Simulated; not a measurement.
LuPt₃. A set of calculations on one system.

Space group Pm-3m; the calculation finds a residual pressure of about 9 GPa at this fixed cell.

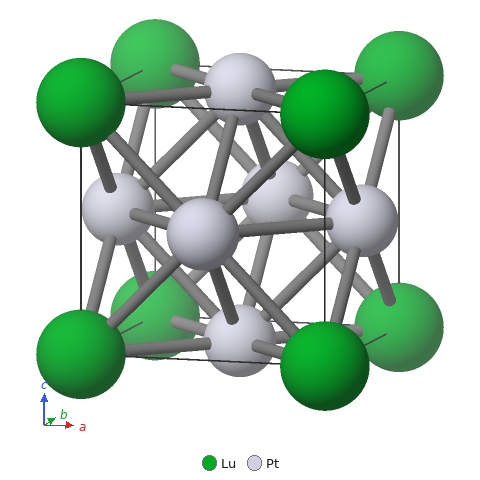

The conventional cell.

Input

```
crystal:
  lattice:
    - [4.027, 0.0, 0.0]
    - [0.0, 4.027, 0.0]
    - [0.0, 0.0, 4.027]
  atoms:
    - { symbol: Lu, position: [0.0, 0.0, 0.0] }
    - { symbol: Pt, position: [0.0, 0.5, 0.5] }
    - { symbol: Pt, position: [0.5, 0.0, 0.5] }
    - { symbol: Pt, position: [0.5, 0.5, 0.0] }
basis:
  ecutwfc: 500
  fft_grid_basis: typed
kpoints:
  mp_grid: { grid: [8, 8, 8] }
hamiltonian:
  xc: pbe
scf:
  occupations: { method: gaussian, width: 0.05 }
output:
  forces: true
  stress: true
  eigenvalues: true
  bader: true
  write_density: true
  volumetric_format: npy
  elf: true
```

Command:

```sh
dft run input.yaml --threads 1 --pin off --max-ram 2560MiB --backend cpu --events-out ev --progress --plain --runs-dir out
```

The picture shows the conventional cell (a = 4.03 Å, b = 4.03 Å, c = 4.03 Å, α = 90.00°, β = 90.00°, γ = 90.00°).

All numbers below come from DFT PBE, scalar-relativistic, plane waves, PAW.

Core electrons are frozen (PAW), so the maps are meaningful between the atoms, not at the nuclei.

## 1. Bonding charge

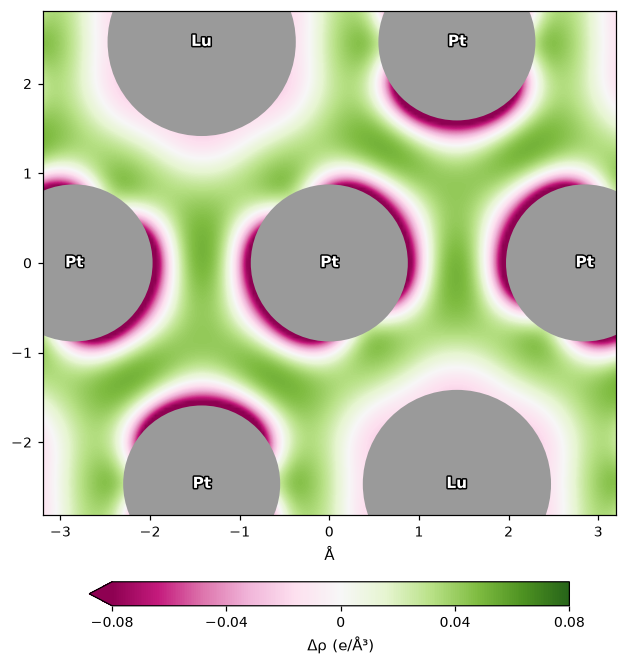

*Bonding charge density, ρ(crystal) − Σ ρ(neutral atoms): a map on the (111) plane of the conventional cell, with grey discs over the atomic cores. Cores are masked to 1.0 Å (Lu) and 0.9 Å (Pt).*

Describe the bonding charge.

Lu–Pt (2.85 Å): Δρ is +0.03 e/Å³ at the midpoint.
- Pt–Pt (2.85 Å): Δρ is +0.05 e/Å³ at the midpoint.
- Over the whole cell, outside the masked cores, the largest gain, 0.05 e/Å³, lies 1.4 Å from a platinum nucleus, and the largest loss lies at the edge of the masked core of Pt.
- In all about 0.27 e an atom is rearranged against the free atoms.
- Bader charges: Lu +1.66 and Pt −0.55 e. Among metals such charges hang on how the charge between the atoms is shared out.

## 2. States by energy

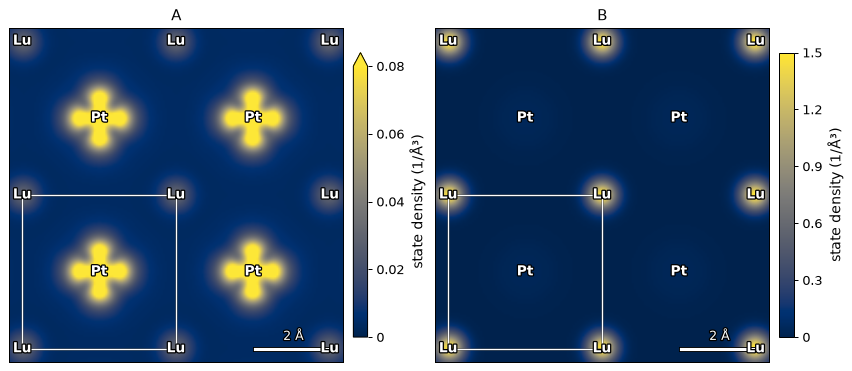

LuPt₃: densities of the states in two energy windows, on the (010) plane of the conventional cell.

Match the panels to the energy ranges (zero at the Fermi level): −6.0 to −3.0 eV and −1.2 to 0.0 eV.

Panel A: −1.2 to 0.0 eV, the filled states just under the Fermi level, mainly Pt 5d (80 %) and Lu 5d (10 %).
Panel B: −6.0 to −3.0 eV, the middle third of the occupied valence band, mainly Lu 4f (45 %) and Pt 5d (45 %) (semilocal functionals place f levels too near the Fermi level).
The characters are Löwdin shares on a minimal set of atomic orbitals.

## 3. Another level of theory

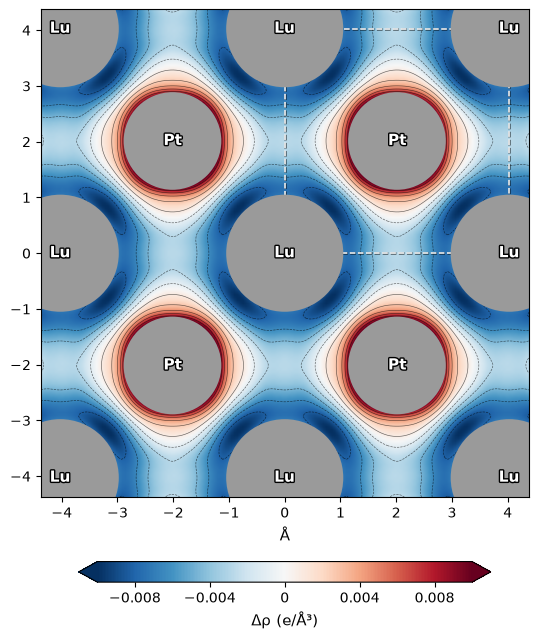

LuPt₃: difference of two self-consistent densities at the same geometry, ρ(r2SCAN) − ρ(PBE), on the (100) plane of the conventional cell. Grey discs cover the cores, where the PAW densities can't be compared. Cores are masked to 1.0 Å (Lu) and 0.9 Å (Pt).

Both runs: unnamed code, scalar-relativistic, plane waves and PAW, same cutoff, k-points and PAW files (made with PBE).

What differs between the two levels of theory?

Against PBE, and outside the masked cores, the largest gain lies at the edge of the masked core of Pt, and the largest loss, 0.010 e/Å³, lies 1.2 Å from a lutetium nucleus and 1.7 Å from a platinum one.
- Bader charges are Lu +1.66 and Pt −0.55 e with PBE and Lu +1.75 and Pt −0.58 e with r2SCAN. Among metals such charges hang on how the charge between the atoms is shared out.
- At this volume the pressure is 9 GPa with PBE and 4 GPa with r2SCAN.

## 4. Change of volume

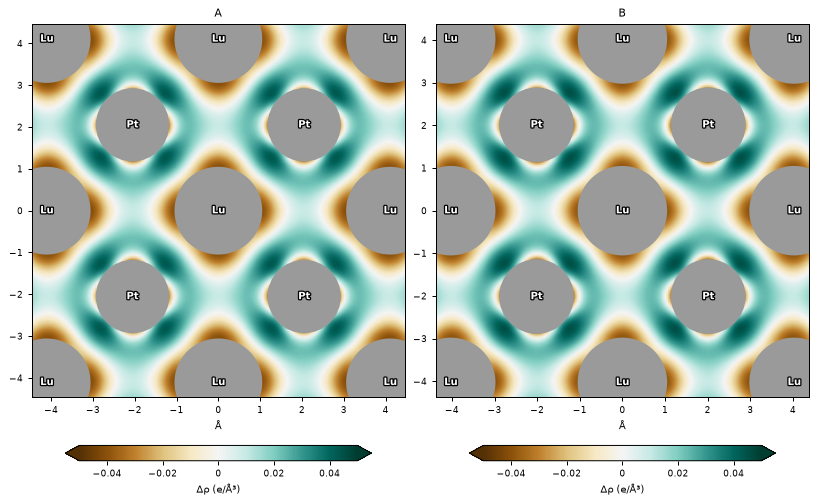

LuPt₃: deformation density on the (001) plane of the conventional cell at two volumes, with the same fractional coordinates and one colour scale. Grey discs cover the cores. Panel A has 106 % of the volume of panel B.

What changes between the database cell and the scaled one?

From B to A, Lu–Pt goes from 2.85 to 2.90 Å, and Δρ at its midpoint from +0.03 to +0.02 e/Å³. The pressure is 8.8 GPa in B and −2.6 GPa in A. The rearranged charge is 0.27 e an atom in B and 0.27 e in A.

## 5. Putting it together

The two pressures give a mean stiffness −ΔP/Δln V of about 195 GPa over this range, with the atoms held at their fractional positions.

Run times: 4 timed runs behind this (inputs of 4 atoms) took 6.5 to 27 s of wall time each, on one thread of Arm Neoverse V2. The hosts were shared with other jobs. The program was a development build.
